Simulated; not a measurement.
## HfS: molecular dynamics (part 1 of 3)

System: HfS (18 atoms in the cell).
Method: DFT PBE, scalar-relativistic, plane waves, PAW, no spin polarisation.

The structure derives from a Materials Project entry. Some settings of this run were made unusual or wrong on purpose. Figures and captions count atoms from 1; the log counts them from 0 in places.

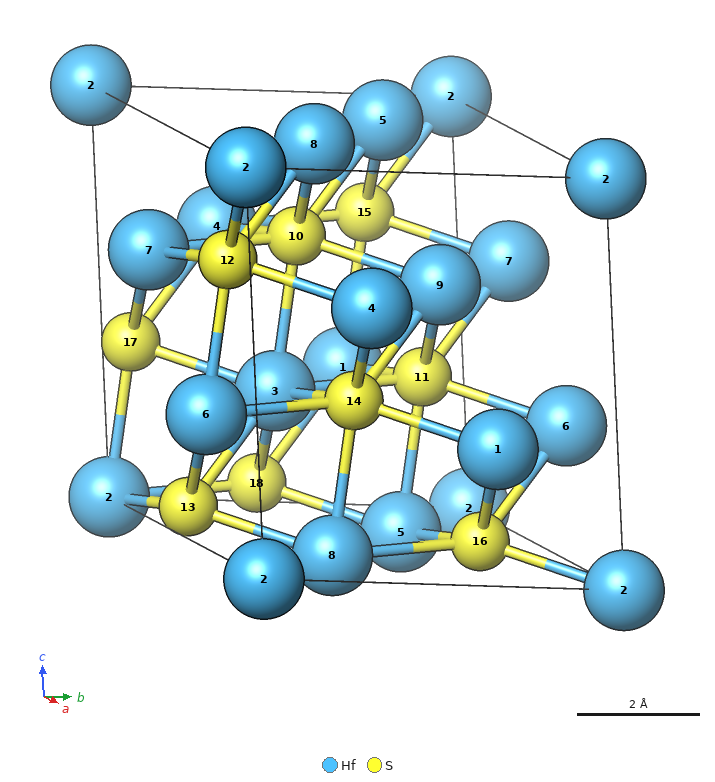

The structure as given in the input (ball-and-stick view of the cell of the calculation, seen slightly off an axis; atoms are numbered from 1 in the order of the input). Near neighbours in the crystal (not all of them lie inside the picture): Hf has 6 S at 2.62 Å; S has 6 Hf at 2.62 Å.

## Input
```yaml
crystal:
  lattice:
    - [5.1114227497, 2.9510813005, 3.4519467938]
    - [-5.1114227497, 2.9510813005, 3.4519467938]
    - [0.0, -5.902162601, 3.4519467938]
  atoms:
    - { symbol: Hf, position: [1.0, 0.6666666667, 0.3333333333] }
    - { symbol: Hf, position: [1.0, 0.0, 0.0] }
    - { symbol: Hf, position: [0.3333333333, 0.3333333333, 0.3333333333] }
    - { symbol: Hf, position: [0.0, 0.3333333333, 0.6666666667] }
    - { symbol: Hf, position: [0.3333333333, 0.6666666667, 0.0] }
    - { symbol: Hf, position: [0.6666666667, 0.0, 0.3333333333] }
    - { symbol: Hf, position: [0.3333333333, 0.0, 0.6666666667] }
    - { symbol: Hf, position: [0.6666666667, 0.3333333333, 0.0] }
    - { symbol: Hf, position: [0.6666666667, 0.6666666667, 0.6666666667] }
    - { symbol: S, position: [0.3888888889, 0.3888888889, 0.7222222222] }
    - { symbol: S, position: [0.3888888889, 0.7222222222, 0.3888888889] }
    - { symbol: S, position: [0.7222222222, 0.0555555556, 0.7222222222] }
    - { symbol: S, position: [0.3888888889, 0.0555555556, 0.0555555556] }
    - { symbol: S, position: [0.7222222222, 0.3888888889, 0.3888888889] }
    - { symbol: S, position: [0.0555555556, 0.7222222222, 0.7222222222] }
    - { symbol: S, position: [0.7222222222, 0.7222222222, 0.0555555556] }
    - { symbol: S, position: [0.0555555556, 0.0555555556, 0.3888888889] }
    - { symbol: S, position: [0.0555555556, 0.3888888889, 0.0555555556] }
basis:
  ecutwfc: 420
kpoints:
  mp_grid: { grid: [2, 2, 2], shift: [0.5, 0.5, 0.5] }
hamiltonian:
  xc: pbe
scf:
  occupations: { method: fermi_dirac, width: 0.0689 }
  lower_state_search: "off"
  convergence: { dr2_threshold: 1.0e-07 }
output:
  forces: true
  stress: true
md:
  timestep: 12.0
  n_steps: 20
  ensemble: npt_langevin
  temperature: 800.0
  initial_velocities: maxwell_boltzmann
  seed: 95538
  friction: 0.02
  pressure: 10.0
```

Hardware: 4 threads of Arm Neoverse V1, 24 GiB of memory available, shared host.

Run as:
```bash
dft run input.yaml --threads 4 --pin off --max-ram 5120MiB --backend cpu --events-out ev --progress --plain --runs-dir out
```

## The program's output
```
Warning: md: disabling space-group detection — thermal motion breaks the input geometry's symmetry, so no spatial operation reduces the k-mesh or symmetrises the density; time reversal is kept, so that k and −k are solved as one point where they differ and the mesh holds both, and exact exchange and, on two spinor components, a DFT+U term hold to it where the run has them: on two components no moment then forms, and a state that bears one, which a typed moment (crystal.atoms[].spin; refused beside efield: under a hybrid functional) reaches, can lie lower, under hf by electronvolts; crystal.symmetry.detect: false (a key that needs symmetry detection or time reversal refuses this as the deck is read) with time_reversal: false beside it drops time reversal too
Warning: md.ensemble: scf.convergence.dr2_threshold = 1e-7 eV (the SCF's general default) is looser than the 9e-8 eV advised for a trajectory that moves its cell on the stress, at its friction, temperature and timestep (5e-9 eV for each atom of the cell: 18). What an SCF threshold leaves in a stress goes as its square root, and in the free energy as the threshold itself, and one threshold admits the most on a small cell: of the crystals measured, under no hybrid functional and no lock of the moments, on runs that ended without the residual-converged pass, on stresses that held no estimate of that error, the worst erred by over 100 MPa in a component at 1e-7 eV an atom and by under 5 at 1e-10. Set scf.convergence.dr2_threshold to 9e-8 eV or tighter. The threshold is an SCF's pass mark: one that does not reach it within its budget of iterations ends unconverged, or closes short of it on a stop that the run arms, and scf.convergence.dr2_threshold's page says what that costs each kind of run
Engine: dft, aarch64-unknown-linux-gnu
Pseudopotentials: kind: paw
Pseudopotential: Hf, paw, valence charge 26, recommended cutoff 420 eV (normal), Hf.paw
Pseudopotential: S, paw, valence charge 6, recommended cutoff 420 eV (normal), S.paw
Functional definition: PBE
  parameter kappa = 0.804
  parameter beta = 0.06672455060314922
  exchange = pbe_x(kappa = kappa, mu = beta*pi^2/3)
  correlation = pbe_c(beta = beta)
Crystal: 18 atoms, lattice volume = 312.420 Å³
Basis set: ecut = 420 eV (smoothed over ±3.0 %; plane waves to 437.0 eV, density to 1747.9 eV), 6509 PW (Γ), exchange–correlation on 96×96×96 points (8 copies of the dense FFT grid, shifted against one another)
Bands: 173, of which v1, the nominal top of the filled ones, is band 144 counted from 1 (143 counted from 0)
Symmetry: 1 space group operations
k-points: 4 of 8 (time reversal used)
Non-local potential: Hf, projectors of the file, l = 0: 3, l = 1: 2, l = 2: 2, l = 3: 3
Non-local potential: S, projectors of the file, l = 0: 2, l = 1: 2, l = 2: 2
PAW form: soft (Blöchl's): semilocal exchange-correlation on the pseudo side does not see the compensation charge
PAW one-centre angular grid: Hf, 590 points (default); XC on 64 Gauss nodes
PAW one-centre angular grid: S, 110 points (default); XC on 64 Gauss nodes
Initial density: superposition of atomic densities (neutral atoms: chi_scale 0, normalization atom), corrected by the library's trained network
Initial wavefunctions: pseudopotential atomic-orbital guess
Functional: x = pbe(κ = 0.804, μ = 0.2195149727645171), c = pbe(β = 0.06672455060314922)
SCF iter   1: F=—  HF=-149637.641965 eV  |F-HF|=—  |Δ(HF+E_count)|=         —  Δρ=5.66e-3  dr2=1.14e-1  ethr=1.77e-3  ⟨swp⟩=5.8  Hψ=2401  notcnv=0  defer=5
preconditioner: auto → Resta (q_TF=auto, 2.692 Å⁻¹)  ε∞=5.2  [insulator: Δε(μ)=0.710 eV  Ē_g=16.790 eV  σ=0.069 eV  W_gap=0.99  n_scr=98 (ndim 8)  ℏωp=34.5 eV  f_vac=0.000  D(μ)=0.13/eV (n_scr^D=0)  ε∞_Penn≈5.2]
SCF iter   2: F=—  HF=-149637.619362 eV  |F-HF|=—  |Δ(HF+E_count)|=   2.26e-2  Δρ=3.14e-3  dr2=3.49e-2  ethr=3.96e-5  ⟨swp⟩=2.0  Hψ=1093  notcnv=0  defer=8
SCF iter   3: F=—  HF=-149637.615344 eV  |F-HF|=—  |Δ(HF+E_count)|=   4.02e-3  Δρ=6.81e-4  dr2=1.92e-3  ethr=1.21e-5  ⟨swp⟩=2.0  Hψ=1078  notcnv=0  defer=8
SCF iter   4: F=—  HF=-149637.614828 eV  |F-HF|=—  |Δ(HF+E_count)|=   5.16e-4  Δρ=3.62e-4  dr2=3.76e-4  ethr=6.67e-7  ⟨swp⟩=2.0  Hψ=1227  notcnv=0  defer=8
SCF iter   5: F=—  HF=-149637.614550 eV  |F-HF|=—  |Δ(HF+E_count)|=   2.78e-4  Δρ=1.30e-4  dr2=4.16e-5  ethr=1.31e-7  ⟨swp⟩=2.0  Hψ=1222  notcnv=0  defer=8
SCF iter   6: F=—  HF=-149637.614432 eV  |F-HF|=—  |Δ(HF+E_count)|=   1.17e-4  Δρ=2.04e-5  dr2=1.15e-6  ethr=1.45e-8  ⟨swp⟩=2.0  Hψ=1222  notcnv=0  defer=8
SCF iter   7: F=—  HF=-149637.614433 eV  |F-HF|=—  |Δ(HF+E_count)|=   3.46e-7  Δρ=7.43e-6  dr2=3.01e-7  ethr=3.99e-10  ⟨swp⟩=2.0  Hψ=1227  notcnv=0  defer=8
SCF iter   8: F=—  HF=-149637.614433 eV  |F-HF|=—  |Δ(HF+E_count)|=   7.85e-8  Δρ=3.95e-6  dr2=9.67e-8  ethr=3.47e-11  ⟨swp⟩=4.2  Hψ=2533  notcnv=0
SCF iter   9: F=-149637.614433 eV  HF=-149637.614433 eV  |F-HF|=9.49e-9  |Δ(HF+E_count)|=   3.64e-8  Δρ=1.41e-6  dr2=8.71e-9  ethr=3.36e-11  ⟨swp⟩=4.0  Hψ=2264  notcnv=0
SCF 1 converged in 9 iterations: F = -149637.614433 eV  dr2 = 8.71e-9
  greatest PAW one-centre occupation: 0.998 electrons in one spin orbital (limit 2), on the Hf atom at site 7 (counted from 0), in its partial waves of l = 3
md step     0: t =     0.00 fs  T =   755.6 K  F+E_penalty+E_count = -149637.61443269 eV  E_kin = 1.757936 eV  conserved = -149616.75280453 eV  P_inst = 0.0077 GPa  V = 312.4196 Å³  selection 1  (9 SCF iters)
Crystal: 18 atoms, lattice volume = 312.580 Å³
Basis set: ecut = 420 eV (smoothed over ±3.0 %; plane waves to 437.0 eV, density to 1747.9 eV), 6521 PW (Γ), exchange–correlation on 96×96×96 points (8 copies of the dense FFT grid, shifted against one another)
Initial density: handed on by an earlier stage of this run
Initial wavefunctions: those handed on with the density
iter 1 solved again at ethr=7.15e-5 eV; its pass at ethr=3.10e-3 eV (dr2=2.06e-1 eV) is discarded
SCF iter   1: F=—  HF=-149637.252168 eV  |F-HF|=—  |Δ(HF+E_count)|=         —  Δρ=6.75e-3  dr2=2.07e-1  ethr=7.15e-5  ⟨swp⟩=4.2  Hψ=3630  notcnv=0
preconditioner: auto → Resta (q_TF=auto, 2.691 Å⁻¹)  ε∞=5.2  [insulator: Δε(μ)=0.675 eV  Ē_g=16.813 eV  σ=0.069 eV  W_gap=0.99  n_scr=98 (ndim 8)  ℏωp=34.5 eV  f_vac=0.000  D(μ)=0.14/eV (n_scr^D=0)  ε∞_Penn≈5.2]
SCF iter   2: F=—  HF=-149637.214162 eV  |F-HF|=—  |Δ(HF+E_count)|=   3.80e-2  Δρ=3.56e-3  dr2=3.60e-2  ethr=7.15e-5  ⟨swp⟩=3.0  Hψ=927  notcnv=0
SCF iter   3: F=—  HF=-149637.206520 eV  |F-HF|=—  |Δ(HF+E_count)|=   7.64e-3  Δρ=1.04e-3  dr2=5.38e-3  ethr=1.25e-5  ⟨swp⟩=2.0  Hψ=946  notcnv=0
SCF iter   4: F=—  HF=-149637.205271 eV  |F-HF|=—  |Δ(HF+E_count)|=   1.25e-3  Δρ=3.94e-4  dr2=4.69e-4  ethr=1.87e-6  ⟨swp⟩=2.0  Hψ=1268  notcnv=0
SCF iter   5: F=—  HF=-149637.205016 eV  |F-HF|=—  |Δ(HF+E_count)|=   2.55e-4  Δρ=1.69e-4  dr2=5.75e-5  ethr=1.63e-7  ⟨swp⟩=2.0  Hψ=1268  notcnv=0
SCF iter   6: F=—  HF=-149637.204550 eV  |F-HF|=—  |Δ(HF+E_count)|=   4.66e-4  Δρ=3.98e-5  dr2=4.92e-6  ethr=1.99e-8  ⟨swp⟩=2.0  Hψ=1268  notcnv=0
SCF iter   7: F=—  HF=-149637.204549 eV  |F-HF|=—  |Δ(HF+E_count)|=   1.88e-6  Δρ=1.59e-5  dr2=6.09e-7  ethr=1.71e-9  ⟨swp⟩=2.0  Hψ=1269  notcnv=0
SCF iter   8: F=-149637.204548 eV  HF=-149637.204548 eV  |F-HF|=2.26e-8  |Δ(HF+E_count)|=   1.17e-7  Δρ=5.74e-6  dr2=9.80e-8  ethr=3.47e-11  ⟨swp⟩=5.0  Hψ=2720  notcnv=0
SCF 2 converged in 8 iterations: F = -149637.204548 eV  dr2 = 9.80e-8
  greatest PAW one-centre occupation: 0.998 electrons in one spin orbital (limit 2), on the Hf atom at site 6 (counted from 0), in its partial waves of l = 3
md step     1: t =    12.00 fs  T =   514.2 K  F+E_penalty+E_count = -149637.20454848 eV  E_kin = 1.196321 eV  conserved = -149616.71310898 eV  P_inst = 0.3713 GPa  V = 312.5797 Å³  selection 1  (8 SCF iters)
[... from here on the SCF iterations and repeated set-up lines of each step are left out, up to the last step ...]
SCF 3 converged in 8 iterations: F = -149636.544227 eV  dr2 = 3.99e-8
md step     2: t =    24.00 fs  T =   494.9 K  F+E_penalty+E_count = -149636.54422666 eV  E_kin = 1.151579 eV  conserved = -149616.69332106 eV  P_inst = 1.1462 GPa  V = 313.0176 Å³  selection 1  (8 SCF iters)
SCF 4 converged in 8 iterations: F = -149636.287921 eV  dr2 = 5.96e-8
md step     3: t =    36.00 fs  T =   438.6 K  F+E_penalty+E_count = -149636.28792132 eV  E_kin = 1.020566 eV  conserved = -149616.72506255 eV  P_inst = 1.1850 GPa  V = 313.5846 Å³  selection 1  (8 SCF iters)
SCF 5 converged in 9 iterations: F = -149636.351487 eV  dr2 = 2.47e-8
md step     4: t =    48.00 fs  T =   634.3 K  F+E_penalty+E_count = -149636.35148693 eV  E_kin = 1.475919 eV  conserved = -149616.76953231 eV  P_inst = 0.9581 GPa  V = 314.0920 Å³  selection 1  (9 SCF iters)
SCF 6 converged in 8 iterations: F = -149636.283658 eV  dr2 = 6.49e-8
md step     5: t =    60.00 fs  T =   587.5 K  F+E_penalty+E_count = -149636.28365841 eV  E_kin = 1.367002 eV  conserved = -149616.76535675 eV  P_inst = 0.9081 GPa  V = 314.4041 Å³  selection 1  (8 SCF iters)
SCF 7 converged in 8 iterations: F = -149636.082877 eV  dr2 = 7.21e-8
md step     6: t =    72.00 fs  T =   450.2 K  F+E_penalty+E_count = -149636.08287702 eV  E_kin = 1.047494 eV  conserved = -149616.70948030 eV  P_inst = 1.0731 GPa  V = 314.4721 Å³  selection 1  (8 SCF iters)
SCF 8 converged in 9 iterations: F = -149636.398824 eV  dr2 = 1.15e-8
md step     7: t =    84.00 fs  T =   641.2 K  F+E_penalty+E_count = -149636.39882410 eV  E_kin = 1.491831 eV  conserved = -149616.76933364 eV  P_inst = 0.7320 GPa  V = 314.3773 Å³  selection 1  (9 SCF iters)
SCF 9 converged in 9 iterations: F = -149636.581994 eV  dr2 = 2.03e-8
md step     8: t =    96.00 fs  T =   828.1 K  F+E_penalty+E_count = -149636.58199406 eV  E_kin = 1.926823 eV  conserved = -149616.78403394 eV  P_inst = 0.4486 GPa  V = 314.3406 Å³  selection 1  (9 SCF iters)
SCF 10 converged in 8 iterations: F = -149636.133545 eV  dr2 = 3.80e-8
md step     9: t =   108.00 fs  T =   551.6 K  F+E_penalty+E_count = -149636.13354549 eV  E_kin = 1.283379 eV  conserved = -149616.70703241 eV  P_inst = 0.6746 GPa  V = 314.4047 Å³  selection 1  (8 SCF iters)
SCF 11 converged in 9 iterations: F = -149635.899107 eV  dr2 = 1.06e-8
md step    10: t =   120.00 fs  T =   512.3 K  F+E_penalty+E_count = -149635.89910713 eV  E_kin = 1.191903 eV  conserved = -149616.73860382 eV  P_inst = 0.7698 GPa  V = 314.5968 Å³  selection 1  (9 SCF iters)
SCF 12 converged in 8 iterations: F = -149636.027128 eV  dr2 = 7.99e-8
md step    11: t =   132.00 fs  T =   636.6 K  F+E_penalty+E_count = -149636.02712829 eV  E_kin = 1.481256 eV  conserved = -149616.77470311 eV  P_inst = 0.6571 GPa  V = 314.7353 Å³  selection 1  (8 SCF iters)
SCF 13 converged in 8 iterations: F = -149636.038718 eV  dr2 = 7.80e-8
md step    12: t =   144.00 fs  T =   568.4 K  F+E_penalty+E_count = -149636.03871819 eV  E_kin = 1.322470 eV  conserved = -149616.75176933 eV  P_inst = 0.7499 GPa  V = 314.8141 Å³  selection 1  (8 SCF iters)
SCF 14 converged in 9 iterations: F = -149636.006256 eV  dr2 = 3.41e-8
md step    13: t =   156.00 fs  T =   664.2 K  F+E_penalty+E_count = -149636.00625605 eV  E_kin = 1.545476 eV  conserved = -149616.73994020 eV  P_inst = 0.9990 GPa  V = 314.8130 Å³  selection 1  (9 SCF iters)
SCF 15 converged in 8 iterations: F = -149636.209768 eV  dr2 = 6.62e-8
md step    14: t =   168.00 fs  T =   808.8 K  F+E_penalty+E_count = -149636.20976781 eV  E_kin = 1.881715 eV  conserved = -149616.76417581 eV  P_inst = 1.0868 GPa  V = 314.4619 Å³  selection 1  (8 SCF iters)
SCF 16 converged in 9 iterations: F = -149636.310271 eV  dr2 = 1.30e-8
md step    15: t =   180.00 fs  T =   800.1 K  F+E_penalty+E_count = -149636.31027112 eV  E_kin = 1.861633 eV  conserved = -149616.77790287 eV  P_inst = 1.1073 GPa  V = 314.0476 Å³  selection 1  (9 SCF iters)
SCF 17 converged in 8 iterations: F = -149636.159118 eV  dr2 = 5.12e-8
md step    16: t =   192.00 fs  T =   659.5 K  F+E_penalty+E_count = -149636.15911795 eV  E_kin = 1.534376 eV  conserved = -149616.70590394 eV  P_inst = 1.3898 GPa  V = 313.4990 Å³  selection 1  (8 SCF iters)
SCF 18 converged in 8 iterations: F = -149636.157675 eV  dr2 = 9.43e-8
md step    17: t =   204.00 fs  T =   498.2 K  F+E_penalty+E_count = -149636.15767468 eV  E_kin = 1.159135 eV  conserved = -149616.71261456 eV  P_inst = 1.6742 GPa  V = 312.5804 Å³  selection 1  (8 SCF iters)
SCF 19 converged in 8 iterations: F = -149636.263513 eV  dr2 = 3.54e-8
md step    18: t =   216.00 fs  T =   537.2 K  F+E_penalty+E_count = -149636.26351252 eV  E_kin = 1.249846 eV  conserved = -149616.75215244 eV  P_inst = 2.0232 GPa  V = 311.6022 Å³  selection 1  (8 SCF iters)
SCF 20 converged in 8 iterations: F = -149636.231202 eV  dr2 = 7.67e-8
md step    19: t =   228.00 fs  T =   555.2 K  F+E_penalty+E_count = -149636.23120155 eV  E_kin = 1.291755 eV  conserved = -149616.75872294 eV  P_inst = 2.5410 GPa  V = 310.8869 Å³  selection 1  (8 SCF iters)
Crystal: 18 atoms, lattice volume = 310.375 Å³
iter 1 solved again at ethr=3.97e-5 eV; its pass at ethr=3.10e-3 eV (dr2=1.14e-1 eV) is discarded
SCF iter   1: F=—  HF=-149635.969035 eV  |F-HF|=—  |Δ(HF+E_count)|=         —  Δρ=5.84e-3  dr2=1.14e-1  ethr=3.97e-5  ⟨swp⟩=4.0  Hψ=3533  notcnv=0
preconditioner: auto → Resta (q_TF=auto, 2.694 Å⁻¹)  ε∞=5.3  [insulator: Δε(μ)=0.617 eV  Ē_g=16.787 eV  σ=0.069 eV  W_gap=0.98  n_scr=98 (ndim 8)  ℏωp=34.6 eV  f_vac=0.000  D(μ)=0.21/eV (n_scr^D=0)  ε∞_Penn≈5.3]
SCF iter   2: F=—  HF=-149635.949173 eV  |F-HF|=—  |Δ(HF+E_count)|=   1.99e-2  Δρ=3.21e-3  dr2=2.53e-2  ethr=3.97e-5  ⟨swp⟩=2.0  Hψ=747  notcnv=0
SCF iter   3: F=—  HF=-149635.944691 eV  |F-HF|=—  |Δ(HF+E_count)|=   4.48e-3  Δρ=8.91e-4  dr2=5.06e-3  ethr=8.80e-6  ⟨swp⟩=2.0  Hψ=1062  notcnv=0
SCF iter   4: F=—  HF=-149635.943645 eV  |F-HF|=—  |Δ(HF+E_count)|=   1.05e-3  Δρ=3.01e-4  dr2=2.76e-4  ethr=1.76e-6  ⟨swp⟩=2.0  Hψ=1248  notcnv=0
SCF iter   5: F=—  HF=-149635.943531 eV  |F-HF|=—  |Δ(HF+E_count)|=   1.14e-4  Δρ=1.44e-4  dr2=4.02e-5  ethr=9.57e-8  ⟨swp⟩=2.0  Hψ=1264  notcnv=0
SCF iter   6: F=—  HF=-149635.943593 eV  |F-HF|=—  |Δ(HF+E_count)|=   6.19e-5  Δρ=2.60e-5  dr2=2.10e-6  ethr=1.40e-8  ⟨swp⟩=2.5  Hψ=1263  notcnv=0
SCF iter   7: F=—  HF=-149635.943593 eV  |F-HF|=—  |Δ(HF+E_count)|=   5.31e-7  Δρ=8.43e-6  dr2=3.08e-7  ethr=7.28e-10  ⟨swp⟩=2.0  Hψ=1262  notcnv=0
SCF iter   8: F=—  HF=-149635.943593 eV  |F-HF|=—  |Δ(HF+E_count)|=   5.50e-8  Δρ=4.51e-6  dr2=7.96e-8  ethr=3.47e-11  ⟨swp⟩=5.0  Hψ=2892  notcnv=0
SCF iter   9: F=-149635.943593 eV  HF=-149635.943593 eV  |F-HF|=1.08e-9  |Δ(HF+E_count)|=   1.94e-8  Δρ=1.66e-6  dr2=1.07e-8  ethr=2.76e-11  ⟨swp⟩=4.0  Hψ=2436  notcnv=0
SCF 21 converged in 9 iterations: F = -149635.943593 eV  dr2 = 1.07e-8
md step    20: t =   240.00 fs  T =   574.2 K  F+E_penalty+E_count = -149635.94359300 eV  E_kin = 1.335880 eV  conserved = -149616.74220080 eV  P_inst = 3.3146 GPa  V = 310.3749 Å³  selection 1  (9 SCF iters)
Basis set: ecut = 420 eV, 6083 PW (Γ), exchange–correlation on 96×96×96 points (8 copies of the dense FFT grid, shifted against one another)
Initial wavefunctions: pseudopotential atomic-orbital guess (no wavefunctions were taken with the density)
iter 1 solved again at ethr=6.84e-8 eV; its pass at ethr=3.10e-3 eV (dr2=1.97e-4 eV) is discarded
SCF iter   1: F=—  HF=-149635.943384 eV  |F-HF|=—  |Δ(HF+E_count)|=         —  Δρ=4.61e-6  dr2=2.34e-8  ethr=6.84e-8  ⟨swp⟩=3.0  Hψ=4228  notcnv=0
eigensolver tolerance schedule: the retry pair's looser diagonalisation over-reported the residual by 8407.92 of it (diagonalisation noise at 0.23 of the residual, at the tolerance the schedule requests for it); recorded, not acted on — ethr = c·dr2/N_el stays at c = 1.0e-1
preconditioner: auto → Resta (q_TF=auto, 2.694 Å⁻¹)  ε∞=5.3  [insulator: Δε(μ)=0.619 eV  Ē_g=16.785 eV  σ=0.069 eV  W_gap=0.98  n_scr=98 (ndim 8)  ℏωp=34.6 eV  f_vac=0.000  D(μ)=0.21/eV (n_scr^D=0)  ε∞_Penn≈5.3]
SCF iter   2: F=—  HF=-149635.943439 eV  |F-HF|=—  |Δ(HF+E_count)|=   5.54e-5  Δρ=2.94e-6  dr2=1.51e-8  ethr=8.14e-12  ⟨swp⟩=5.8  Hψ=3004  notcnv=0
SCF iter   3: F=-149635.943439 eV  HF=-149635.943439 eV  |F-HF|=2.68e-9  |Δ(HF+E_count)|=   2.82e-9  Δρ=1.66e-6  dr2=4.23e-9  ethr=5.24e-12  ⟨swp⟩=2.0  Hψ=2269  notcnv=0
SCF 22 converged in 3 iterations: F = -149635.943439 eV  dr2 = 4.23e-9
```

Run time: the PBE dynamics run behind this (18 atoms in its input) took 3.3 min of wall time on 4 threads of Arm Neoverse V1. The machine was shared, and the program was a development build.
